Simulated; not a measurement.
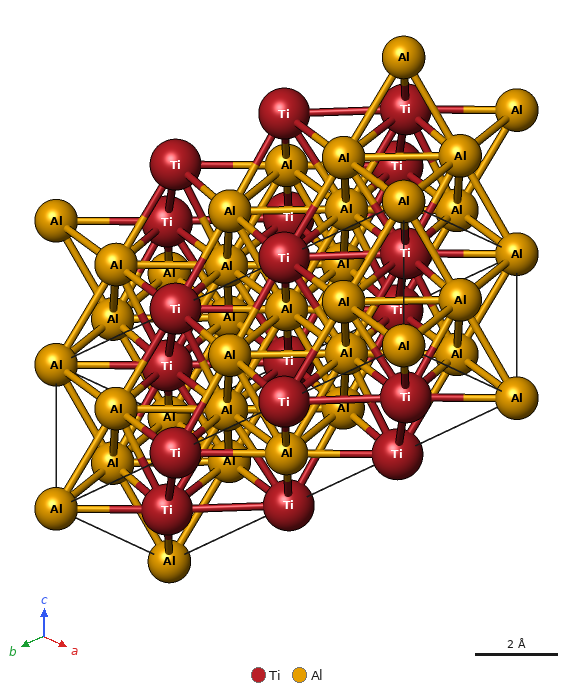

The starting point is crystalline TiAl₂ (set up in Cmmm). A ball-and-stick model of the conventional cell (2 times the calculation's cell), repeated 1 × 1 × 2 with one cell outlined, seen from a free direction. Lengths and directions refer to the drawn axes.

Level of theory: DFT r2SCAN, scalar-relativistic, plane waves, PAW. Set-up: plane-wave cutoff 500 eV; k-point mesh 10 × 10 × 10; occupations gaussian; smearing width 0.1 eV; no spin polarisation.

The variant: The crystal is put under a hydrostatic pressure of 15 GPa. Cell and atoms are relaxed at that pressure.

### What is the effect?

The drawn cell changes as follows: a 3.913 → 3.781 Å (−3.4 %), b 12.068 → 11.668 Å (−3.3 %), c 3.993 → 3.851 Å (−3.6 %); the volume changes by −9.9 %. The largest moves relative to the cell, 0.013 Å, are those of Al atoms. Largest moves by element: Al 0.013 Å, Ti 0.007 Å. Near-neighbour distances before and after: Ti–Ti 2.988 → 2.878 Å, Al–Al 2.885 → 2.776 Å, Al–Al 2.858 → 2.753 Å, Al–Ti 2.802 → 2.704 Å. The space group stays Cmmm (No. 65). The energy rises by 66.9 meV per atom. Pressure: 0.0 GPa before, 15.0 GPa after. Both are metals.

Drawn alike, the variant:

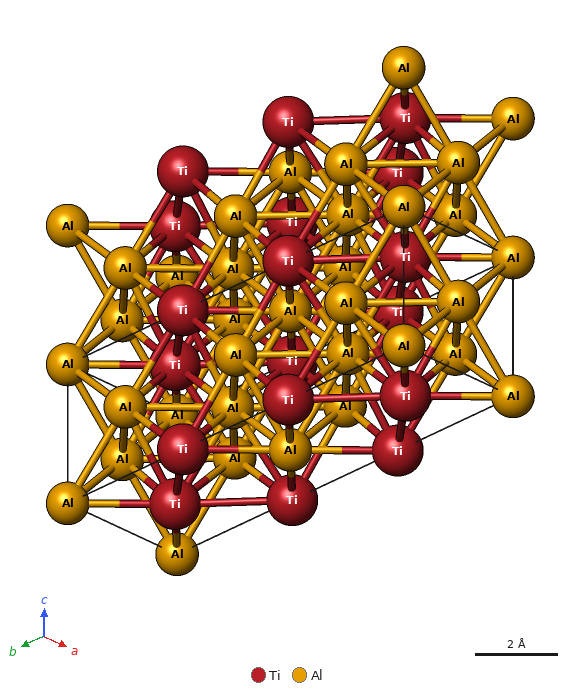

Timing: of two of the runs behind this (inputs of 6 atoms), the shorter needed 2.9 min of wall time and the longer 6.3 min, on one thread of AMD EPYC 7R43 (Zen 3) or Arm Neoverse N1. For example: r2SCAN cell relaxation, 6.3 min. Launch command: `dft run input.yaml --threads 1 --pin off --max-ram 2560MiB --backend cpu --events-out ev --progress --plain --runs-dir out`. The hosts were shared, and the program was a development build.
